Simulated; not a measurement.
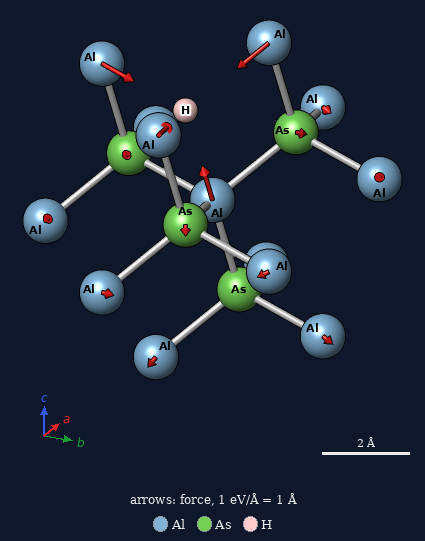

Starting geometry of a defect cell of composition Al16As16H (coarse preliminary run) with the computed forces as red arrows. A ball-and-stick model of the atoms within 4.2 Å of the atom that moves most (axes of the conventional cell (2 times the calculation's cell) (origin shifted)), seen from a free direction. Lengths and directions refer to the drawn axes.

Case: H interstitial, charge +0, atoms relaxed at the host's cell.

Method: DFT PBE, scalar-relativistic, plane waves, PAW.

The input:
```yaml
crystal:
  lattice:
    - [-5.7279123196, 5.7279123196, -5.7279123196]
    - [-5.7279123196, -5.7279123196, 5.7279123196]
    - [5.7279123196, 5.7279123196, 5.7279123196]
  atoms:
    - { symbol: Al, position: [0.75, 0.75, 0.5] }
    - { symbol: Al, position: [0.5, 0.0, 0.5] }
    - { symbol: Al, position: [0.5, 0.75, 0.75] }
    - { symbol: Al, position: [0.25, 0.25, 0.5], spin: 0.091 }
    - { symbol: Al, position: [0.25, 0.0, 0.75] }
    - { symbol: Al, position: [0.25, 0.75, 0.0] }
    - { symbol: Al, position: [0.0, 0.5, 0.5] }
    - { symbol: Al, position: [0.0, 0.25, 0.75] }
    - { symbol: Al, position: [0.0, 0.0, 0.0], spin: 0.091 }
    - { symbol: Al, position: [0.0, 0.75, 0.25], spin: 0.091 }
    - { symbol: Al, position: [0.75, 0.5, 0.75] }
    - { symbol: Al, position: [0.75, 0.25, 0.0] }
    - { symbol: Al, position: [0.75, 0.0, 0.25], spin: 0.091 }
    - { symbol: Al, position: [0.5, 0.5, 0.0] }
    - { symbol: Al, position: [0.5, 0.25, 0.25] }
    - { symbol: Al, position: [0.25, 0.5, 0.25] }
    - { symbol: As, position: [0.0, 0.0, 0.75] }
    - { symbol: As, position: [0.75, 0.25, 0.75] }
    - { symbol: As, position: [0.75, 0.0, 0.0], spin: 0.091 }
    - { symbol: As, position: [0.5, 0.5, 0.75] }
    - { symbol: As, position: [0.5, 0.25, 0.0] }
    - { symbol: As, position: [0.5, 0.0, 0.25] }
    - { symbol: As, position: [0.25, 0.75, 0.75] }
    - { symbol: As, position: [0.25, 0.5, 0.0] }
    - { symbol: As, position: [0.25, 0.25, 0.25], spin: 0.091 }
    - { symbol: As, position: [0.25, 0.0, 0.5], spin: 0.091 }
    - { symbol: As, position: [0.0, 0.75, 0.0], spin: 0.091 }
    - { symbol: As, position: [0.0, 0.5, 0.25] }
    - { symbol: As, position: [0.0, 0.25, 0.5], spin: 0.091 }
    - { symbol: As, position: [0.75, 0.75, 0.25], spin: 0.091 }
    - { symbol: As, position: [0.75, 0.5, 0.5] }
    - { symbol: As, position: [0.5, 0.75, 0.5] }
    - { symbol: H, position: [0.0, 0.0, 0.25], spin: 0.091 }
  host:
    lattice:
      - [0.0, 2.8639561598, 2.8639561598]
      - [2.8639561598, 0.0, 2.8639561598]
      - [2.8639561598, 2.8639561598, 0.0]
    atoms:
      - { symbol: Al, position: [0.0, 0.0, 0.0] }
      - { symbol: As, position: [0.75, 0.75, 0.75] }
basis:
  ecutwfc: 420
  xc_grid: 2
kpoints:
  mp_grid: { grid: [1, 1, 1], shift: [0.0, 0.0, 0.0] }
hamiltonian:
  xc: pbe
scf:
  occupations: { method: gaussian, width: 0.01 }
output:
  forces: true
  stress: false
  eigenvalues: true
  populations: true
  charged_corrections:
    defect_position: [0.0, 0.0, 0.25]
    epsilon: [[11.5641, 0.0, 0.0], [0.0, 11.5641, 0.0], [0.0, 0.0, 11.5641]]
magnetization:
  spin_polarized: true
relax:
  adjacent_minimum: "off"
  f_tol: 0.025
  max_steps: 45
```

Launched with:
```bash
dft run input.yaml --threads 4 --pin off --max-ram 10240MiB --backend cpu --events-out ev --progress --plain --runs-dir out
```

Is this structure relaxed? If not, where do the atoms go?

It isn't relaxed: the largest force vector, on Al atoms, is 0.98 eV/Å. The final displacements follow the starting forces only in part (cosine between the two patterns 0.72). The energy falls by 0.464 eV per cell of the calculation in 3 geometry steps. Largest force component: 0.57 eV/Å at the start, 0.015 eV/Å at the end. The largest moves, 0.23 Å, are those of Al4, Al9, Al10 and Al13. Al10 goes along [1 −1 1]. By element the largest moves are Al 0.23 Å, As 0.09 Å. H stays in place. The cell doesn't change. Near-neighbour distances that change, for instance: Al10–As28 2.480 → 2.616 Å, Al10–As26 2.480 → 2.463 Å, Al12–As28 2.480 → 2.495 Å, Al11–As27 2.480 → 2.469 Å. Bond angles that change, for instance: Al9–As27–Al10 109.5° → 96.6°, As26–Al10–As28 109.5° → 103.0°, As26–Al10–As27 109.5° → 115.1°. Cost: 29 s on 4 threads of Arm Neoverse V1 (shared host), peak memory 1.2 GiB.

Limits of the set-up: the k-point mesh may be coarse for a cell with partly filled bands.
